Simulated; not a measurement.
NaLuO$_{2}$

Space group R-3m; not relaxed (largest force 0.5 eV/Å); the calculation finds a residual pressure of about 7 GPa at this fixed cell. The cell comes from a database of computed structures, not from a measurement.

```
Na Lu O
1.0
     3.29403    0.00000    0.00000
    -1.64701    2.85271    0.00000
     0.00000    0.00000   16.35181
Na Lu O
3 3 6
Direct
  0.66667 0.33333 0.33333
  0.33333 0.66667 0.66667
  0.00000 0.00000 0.00000
  0.66667 0.33333 0.83333
  0.00000 0.00000 0.50000
  0.33333 0.66667 0.16667
  0.66667 0.33333 0.56961
  0.33333 0.66667 0.90295
  0.00000 0.00000 0.23628
  0.00000 0.00000 0.76372
  0.66667 0.33333 0.09705
  0.33333 0.66667 0.43039
```

Level of theory: DFT PBE, scalar-relativistic, plane waves, PAW.

> What will a map of ρ − Σ ρ(atoms) show?

Lu–O (2.22 Å): Δρ is +0.03 e/Å³ at the midpoint (close to a masked core, so read it with care).
- Na–O (2.48 Å): Δρ is +0.007 e/Å³ at the midpoint, so little or no bond charge builds up halfway.
- Na–Na (3.29 Å): Δρ is −0.03 e/Å³ at the midpoint.
- Lu–Lu (3.29 Å): Δρ is −0.03 e/Å³ at the midpoint.
- Over the whole cell, outside the masked cores, the largest gain lies at the edge of the masked core of O, and the largest loss, 0.07 e/Å³, lies 1.2 Å from a lutetium nucleus and 1.7 Å from an oxygen one.
- The rearranged charge, half the integral of |Δρ|, is about 0.27 e an atom.
- Bader charges: Na +0.85, Lu +2.04 and O −1.44 e.

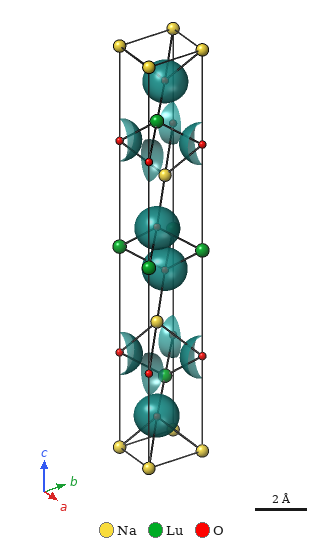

Computed deformation density: teal surfaces at +0.08, none at −0.08 e/Å³, in the conventional cell seen slightly off an axis (the regions close to the nuclei are left out).

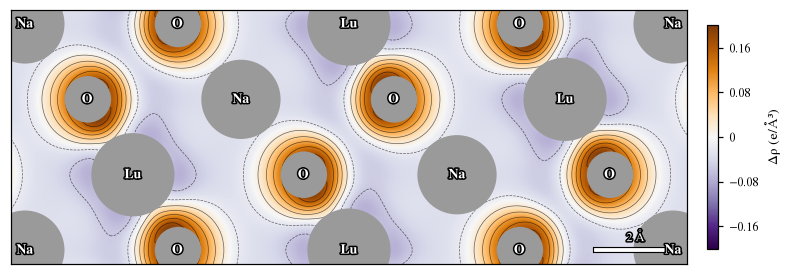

Computed deformation density: a map on the (110) plane of the conventional cell, with grey discs over the atomic cores.

Cores are masked to 1.0 Å (Na), 1.0 Å (Lu) and 0.6 Å (O).

Core electrons are frozen (PAW), so the fields are smoothed inside the atomic spheres.

Time and hardware: the run behind this (4 atoms in its input) took 79 s of wall time on one thread of Arm Neoverse N1, with a peak memory of 0.47 GiB. Command: `dft run input.yaml --threads 1 --pin off --max-ram 3072MiB --backend cpu --events-out ev --progress --plain --runs-dir out`. The host was shared with other jobs. The program was a development build.
